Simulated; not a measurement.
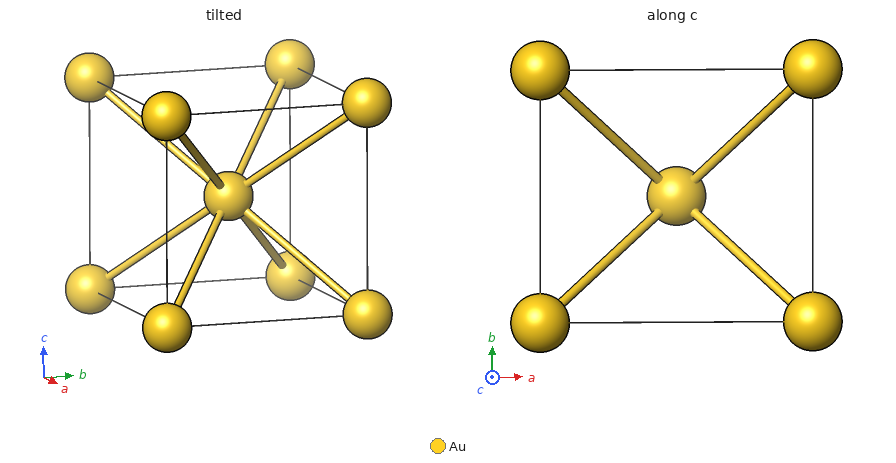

The structure above is drawn in ball-and-stick style and viewed slightly off an axis and along the c axis. The wireframe shows the drawn cell (a repeat of the simulation cell).

Cell constants: a = 3.43 Å, b = 3.18 Å, c = 3.21 Å, α = 89.80°, β = 90.59°, γ = 89.69°.

How many atoms are there in one cell?

2 (gold), counting shared atoms by their share.

What structure would it have without the distortion?

Strictly the space group is P-1 (No. 2, within 0.01 Å). It is a distorted form of a body-centred cubic structure, space group Im-3m (No. 229) within 0.45 Å: body-centred cubic (W type).

It goes back to a structure listed in the Materials Project. The cell was then strained or its atoms displaced on purpose. It was set up as input for a calculation with the program.

The r2SCAN cell relaxation behind this was stopped at its time limit after 15 min of wall time on one thread of Intel Xeon at 2.5 GHz (Skylake/Cascade Lake), with a peak memory of 0.76 GiB. The host was shared, and the program was a development build.
